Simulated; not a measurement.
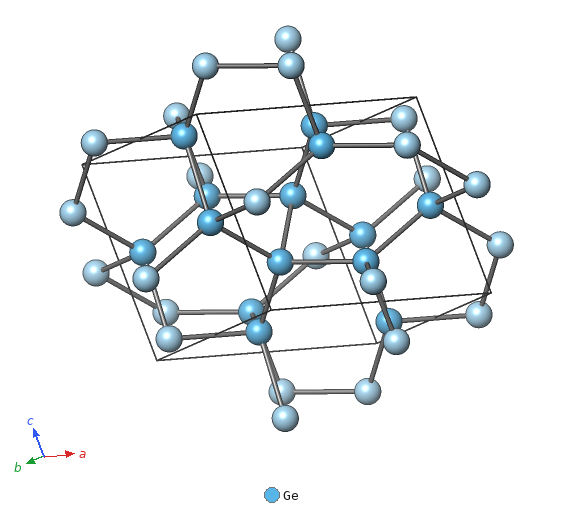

View from a general direction, drawn as a ball-and-stick model. Thin lines show the simulation cell, with boundary atoms drawn in all their periodic places. Bonds that leave the box are completed with the atoms at their other ends, in fainter colours.

Input for the calculation:
```yaml
crystal:
  lattice:
    - [-3.3655732048, 3.3655732048, 3.4176181512]
    - [3.3655732048, -3.3655732048, 3.4176181512]
    - [3.3655732048, 3.3655732048, -3.4176181512]
  atoms:
    - { symbol: Ge, position: [0.5, 0.0, 0.7958385091] }
    - { symbol: Ge, position: [0.7958385091, 0.5, 0.0] }
    - { symbol: Ge, position: [0.0, 0.7958385091, 0.5] }
    - { symbol: Ge, position: [0.7041614909, 0.7041614909, 0.7041614909] }
    - { symbol: Ge, position: [0.5, 0.0, 0.2041614909] }
    - { symbol: Ge, position: [0.2041614909, 0.5, 0.0] }
    - { symbol: Ge, position: [0.0, 0.2041614909, 0.5] }
    - { symbol: Ge, position: [0.2958385091, 0.2958385091, 0.2958385091] }
basis:
  ecutwfc: 420
kpoints:
  mp_grid: { grid: [8, 8, 8] }
hamiltonian:
  xc: pbesol
scf:
  occupations: { method: gaussian, width: 0.15 }
output:
  forces: true
  stress: true
  eigenvalues: true
```
Run as:
```sh
dft run input.yaml --threads 2 --pin off --max-ram 5120MiB --backend cpu --events-out ev --progress --plain --runs-dir out
```

Calculation details: unnamed code, DFT PBEsol, scalar-relativistic, plane waves, PAW; a 420 eV plane-wave basis, an 8×8×8 k-point grid, Gaussian smearing of 0.15 eV, no spin polarisation.

Classify it as metallic or gapped, with the value.

No gap: in this calculation bands cross the Fermi level.

Which way would the volume go on relaxing?

The computed pressure is 6.4 GPa (compressed: it would expand). The stress isn't hydrostatic: its largest component is 7.1 GPa in size.

Provenance: a structure listed in the Materials Project. The cell was then strained or its atoms displaced on purpose. The program was used for an electronic-structure calculation on it.

At this level of theory the run's own cell isn't at rest (compressed, at 6 GPa), so its distances can differ from those at equilibrium, the more so the softer the solid.

Timing: the PBEsol single point behind this (8 atoms in its input) took 8.4 s on 2 threads of AMD EPYC 9R45 (Zen 5), with a peak memory of 0.98 GiB. The host was shared with other jobs. The program was a development build.
